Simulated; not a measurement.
```xyz
12
Lattice="6.3497 0.0000 0.0000 0.0000 3.8581 0.0000 0.0000 0.0000 7.6156" Properties=species:S:1:pos:R:3 pbc="T T T"
Pb    4.7332    2.8936    0.8246
Pb    1.6165    0.9645    6.7910
Pb    4.7913    0.9645    4.6324
Pb    1.5583    2.8936    2.9832
F     0.8916    2.8936    0.4755
F     5.4580    0.9645    7.1401
F     2.2832    0.9645    4.2833
F     4.0664    2.8936    3.3323
F     3.3734    2.8936    6.4181
F     2.9763    0.9645    1.1976
F     6.1511    0.9645    2.6103
F     0.1986    2.8936    5.0054
```

Space group Pnma; started from the measured structure prototype, which need not be the ambient phase; computed pressure about 3 GPa in this cell.

Theory: DFT, PBE0, plane waves, PAW.

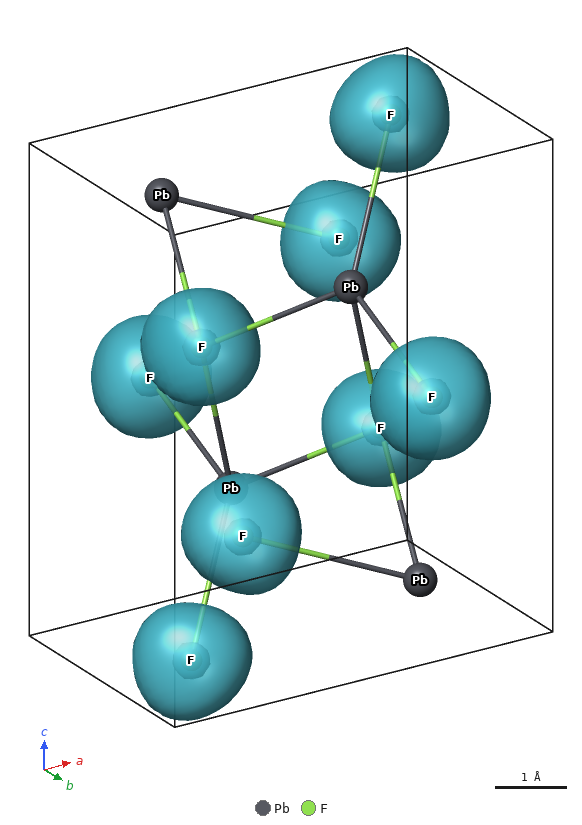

PbF$_{2}$. Isosurface of the electron localisation function at 0.65 (cyan), seen at an oblique angle. Core shells and regions of very low density are left out. Sticks mark near contacts.

In a PAW calculation such maps are meaningful between the atoms, not at the nuclei.

Question: Identify the bonds, lone pairs and shells in this picture.

Answer: At this value the surface marks out eight regions wrapped around F (the valence shell of each), counted in one cell of 12 atoms. Regions shared between cells count once.

Values along some short contacts:
Pb–F (2.44 Å): the ELF is about 0.15 at the midpoint: no shared electron pair shows on this line. Pb–F (2.53 Å): the ELF is about 0.10 at the midpoint; no localised pair shows between them.

Time and hardware: the PBE0 single point behind this (12 atoms in its input) needed 2.3 min of wall time on 4 threads of Arm Neoverse V1, with a peak memory of 2.5 GiB. Launch command: `dft run input.yaml --threads 4 --pin off --max-ram 7372MiB --backend cpu --events-out ev --progress --plain --runs-dir out`. The host was shared, so the time is rough. The program was a development build.
